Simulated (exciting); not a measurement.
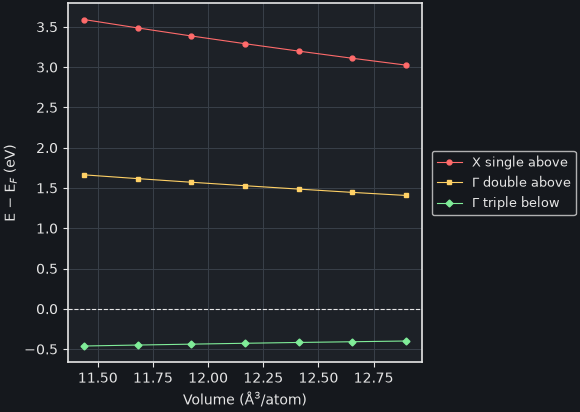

Levels at named k points against volume, from the Fermi level of each run. Each is named by its point, its degeneracy (spin aside) and its side of the Fermi level at the middle volume, where it is the nearest level on that side.

System: rocksalt ZrN, space group Fm-3m (No. 225), 2 atoms in the primitive cell. The cell is scaled at fixed shape and fractional positions; at the middle volume, cubic a = 4.600 Å. Computed with exciting sodium: PBE, all-electron LAPW+lo, shipped species files, valence relativity iora*, no spin polarisation, no spin-orbit coupling, 10×10×10 k mesh, Fermi-Dirac smearing of 0.05 eV.

**How does each level move against the Fermi level from 11.44 Å³/atom to 12.90 Å³/atom?**

X single above goes from +3.59 to +3.02 eV, Γ double above goes from +1.66 to +1.41 eV and Γ triple below goes from −0.46 to −0.40 eV.

**Does any of these levels cross the Fermi level?**

No: each stays on its side over the whole range; the nearest approach is 0.40 eV.

| volume | X single above (eV) | Γ double above (eV) | Γ triple below (eV) |
| --- | --- | --- | --- |
| 11.44 Å³/atom | 3.59 | 1.66 | −0.46 |
| 11.68 Å³/atom | 3.49 | 1.62 | −0.45 |
| 11.92 Å³/atom | 3.39 | 1.57 | −0.44 |
| 12.17 Å³/atom | 3.29 | 1.53 | −0.43 |
| 12.41 Å³/atom | 3.20 | 1.49 | −0.42 |
| 12.65 Å³/atom | 3.11 | 1.45 | −0.41 |
| 12.90 Å³/atom | 3.02 | 1.41 | −0.40 |

The Fermi level is that of this mesh and smearing.

Wall-clock times with 2 atoms in the input: PBE band structure, 2.6 min on one thread of Arm Neoverse V2; PBE equation of state (6 runs), 2.7 to 3.5 min each on one thread of Arm Neoverse V1. Launch command: `OMP_NUM_THREADS=1 exciting_smp`. Each time covers all that its run computed. The hosts were shared with other jobs, which can slow a run.
